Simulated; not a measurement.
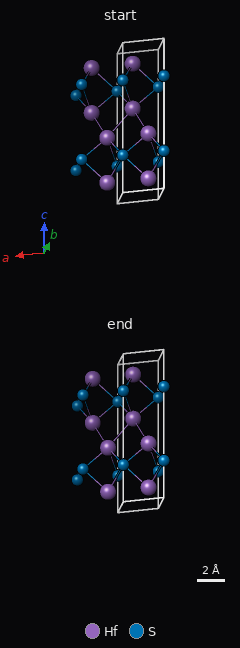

The structure of a crystal of Hf$_{2}$S (set up in P6_3/mmc) before (top) and after (bottom) a relaxation, at one scale.

A ball-and-stick model of the cell of the calculation, repeated 2 × 1 × 1 with one cell outlined, seen from a free direction.

Method: DFT LDA, scalar-relativistic, plane waves, PAW.

Input
```yaml
crystal:
  lattice:
    - [3.3742737662, 0.0, 0.0]
    - [-1.6871368831, 2.9222068008, 0.0]
    - [0.0, 0.0, 11.71740703]
  atoms:
    - { symbol: Hf, position: [0.66666667, 0.33333333, 0.89981164] }
    - { symbol: Hf, position: [0.33333333, 0.66666667, 0.39981164] }
    - { symbol: Hf, position: [0.66666667, 0.33333333, 0.60018836] }
    - { symbol: Hf, position: [0.33333333, 0.66666667, 0.10018836] }
    - { symbol: S, position: [0.0, 0.0, 0.75] }
    - { symbol: S, position: [0.0, 0.0, 0.25] }
basis:
  ecutwfc: 420
kpoints:
  mp_grid: { grid: [12, 12, 4] }
hamiltonian:
  xc: lda
scf:
  occupations: { method: gaussian, width: 0.1 }
output:
  forces: true
  stress: true
  eigenvalues: true
relax:
  adjacent_minimum: "off"
  f_tol: 0.005
  max_steps: 80
  cell: { stress_tol: 0.05 }
```

Command:
```bash
dft run input.yaml --threads 4 --pin off --max-ram 12288MiB --backend cpu --events-out ev --progress --plain --runs-dir out
```

What changed between the two?

Answer. The largest moves relative to the cell, 0.012 Å, are those of Hf1, Hf2, Hf3 and Hf4. Hf2 goes along −c. S stays in place. The drawn cell changes as follows: a = b 3.374 → 3.319 Å (−1.6 %), c 11.717 → 11.563 Å (−1.3 %); the volume changes by −4.5 %. Near-neighbour distances that change, for instance: Hf1–Hf3 3.511 → 3.440 Å, Hf1–Hf1 3.374 → 3.319 Å, Hf1–S5 2.622 → 2.575 Å, Hf1–Hf4 3.051 → 3.026 Å. The space group stays P6_3/mmc (No. 194). Over 4 accepted moves (6 points after the start) the energy falls by 18.6 meV per atom. The largest force component goes from 0.17 to 0.0038 eV/Å. The pressure goes from −6.34 to −0.01 GPa. The line search rejected the trial step at point 1 of the run, counted from 0. The SCF was repeated once at an unchanged geometry on a basis and grid sized afresh for the cell, which shifted the energy by 0.2 meV per atom at most.
